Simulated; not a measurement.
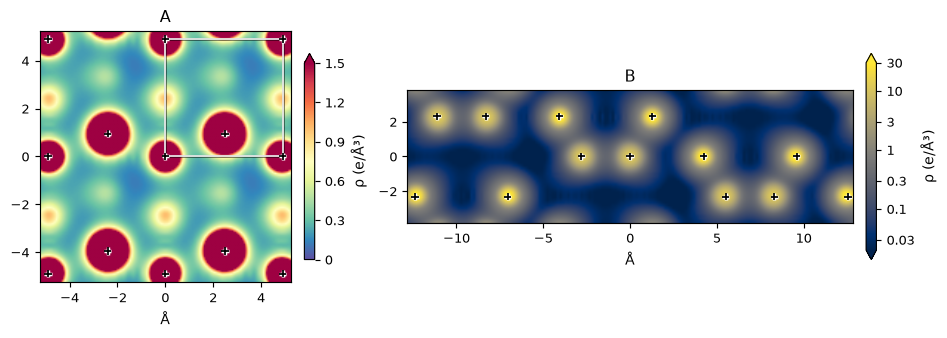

The valence pseudo-density of 2 systems, each on a plane through atoms (crosses mark nuclei in the plane).

These are results of DFT PBEsol, scalar-relativistic, plane waves, PAW, not measurements.

System 1: GaPt, the (100) plane of the conventional cell. Space group P2₁3; a structure from a database of computed crystals, not necessarily the ambient phase.

```cif
data_structure
_symmetry_space_group_name_H-M 'P 1'
_symmetry_Int_Tables_number 1
_cell_length_a 4.9025
_cell_length_b 4.9025
_cell_length_c 4.9025
_cell_angle_alpha 90.000
_cell_angle_beta 90.000
_cell_angle_gamma 90.000
_cell_volume 117.83
loop_
_atom_site_label
_atom_site_type_symbol
_atom_site_fract_x
_atom_site_fract_y
_atom_site_fract_z
_atom_site_occupancy
Ga1 Ga 0.09317 0.09317 0.09317 1
Ga2 Ga 0.40683 0.90683 0.59317 1
Ga3 Ga 0.90683 0.59317 0.40683 1
Ga4 Ga 0.59317 0.40683 0.90683 1
Pt1 Pt 0.39819 0.39819 0.39819 1
Pt2 Pt 0.10181 0.60181 0.89819 1
Pt3 Pt 0.60181 0.89819 0.10181 1
Pt4 Pt 0.89819 0.10181 0.60181 1
```

System 2: InSe, the (110) plane of the conventional cell. Space group R3m.

```
In Se
1.0
     4.00000    0.00000    0.00000
    -2.00000   -3.46410    0.00000
     0.00000    0.00000  -24.95001
In Se
6 6
Direct
  0.00000 0.00000 0.00000
  0.33333 0.66667 0.66667
  0.66667 0.33333 0.33333
  0.00000 0.00000 0.88780
  0.33333 0.66667 0.55447
  0.66667 0.33333 0.22113
  0.00000 0.00000 0.38450
  0.33333 0.66667 0.05117
  0.66667 0.33333 0.71783
  0.00000 0.00000 0.17000
  0.33333 0.66667 0.83667
  0.66667 0.33333 0.50333
```

Question: Which map belongs to which system?

Answer: Panel A is system 1, GaPt: the plane holds Ga and Pt. Ga–Pt (2.59 Å): the density is about 0.42 e/Å³ at the midpoint. Panel B is system 2, InSe: the plane holds In and Se. In–Se (2.64 Å): the density is about 0.41 e/Å³ at the midpoint.

Of two timed runs behind this (PBEsol single point; inputs of 8 to 12 atoms), the shorter took 29 s of wall time and the longer 82 s, on 2 threads of Intel Xeon 6975P-C (Granite Rapids). Launch command: `dft run input.yaml --threads 2 --pin off --max-ram 5120MiB --backend cpu --events-out ev --progress --plain --runs-dir out`. The hosts were shared, so the times are rough. The program was a development build.
